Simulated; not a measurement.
Consider MgZnO$_{2}$.

```yaml
crystal:
  lattice:
    - [3.04167, 0.00000, 0.00000]
    - [-1.52084, 2.63416, 0.00000]
    - [0.00000, 0.00000, 14.80502]
  atoms:
    - { symbol: Mg, position: [0.00000, 0.00000, 0.00000] }
    - { symbol: Mg, position: [0.66667, 0.33333, 0.33333] }
    - { symbol: Mg, position: [0.33333, 0.66667, 0.66667] }
    - { symbol: Zn, position: [0.33333, 0.66667, 0.16667] }
    - { symbol: Zn, position: [0.00000, 0.00000, 0.50000] }
    - { symbol: Zn, position: [0.66667, 0.33333, 0.83333] }
    - { symbol: O, position: [0.00000, 0.00000, 0.25257] }
    - { symbol: O, position: [0.66667, 0.33333, 0.58590] }
    - { symbol: O, position: [0.33333, 0.66667, 0.91924] }
    - { symbol: O, position: [0.66667, 0.33333, 0.08076] }
    - { symbol: O, position: [0.33333, 0.66667, 0.41410] }
    - { symbol: O, position: [0.00000, 0.00000, 0.74743] }
```

Space group R-3m; a structure taken from a database or generated by program, which may or may not match a known phase.

Theory: DFT PBE, scalar-relativistic, plane waves, PAW.

Predict the valence pseudo-density and electron localisation function between the atoms.

Answer. Mg–O (2.12 Å): the density is about 0.32 e/Å³ at the midpoint; the ELF peaks at about 0.85 in the valence shell of O, 0.6 Å from its nucleus, and is about 0.30 at the midpoint: a closed-shell, largely ionic contact.
Zn–O (2.17 Å): the density is about 0.39 e/Å³ at the midpoint; the ELF peaks at about 0.80 in the valence shell of O, 0.6 Å from its nucleus, and is about 0.15 at the midpoint (no localised pair shows between them).
Bader's partition of the density gives Mg +1.72, Zn +1.24 and O −1.48 e.

Does the calculation make it a metal, or give it a gap?

Answer. It is gapped, with a Kohn–Sham gap of 2.4 eV at the computed k-points, an upper bound to the gap of this method.

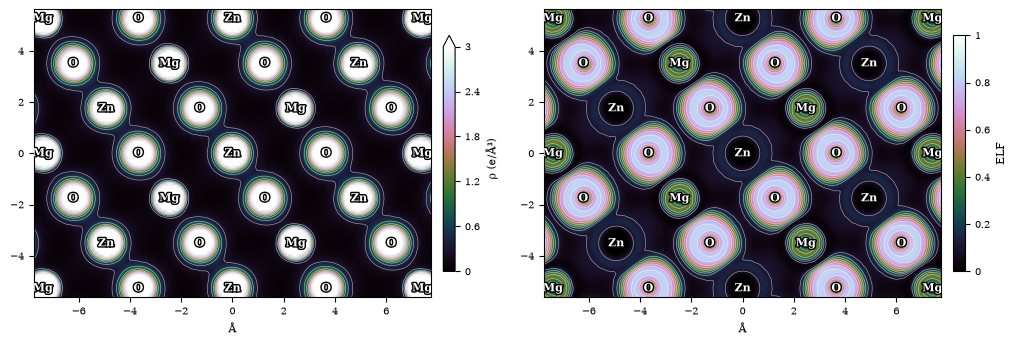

Computed valence pseudo-density and electron localisation function on the (110) plane of the conventional cell, in this order. 

Core electrons are frozen (PAW), and the valence fields are smoothed inside the atomic spheres.

Run time: the PBE single point behind this (4 atoms in its input) took 46 s of wall time on one thread of Arm Neoverse V2, with a peak memory of 0.57 GiB. Command: `dft run input.yaml --threads 1 --pin off --max-ram 2560MiB --backend cpu --events-out ev --progress --plain --runs-dir out`. The host was shared with other jobs. The program was a development build.
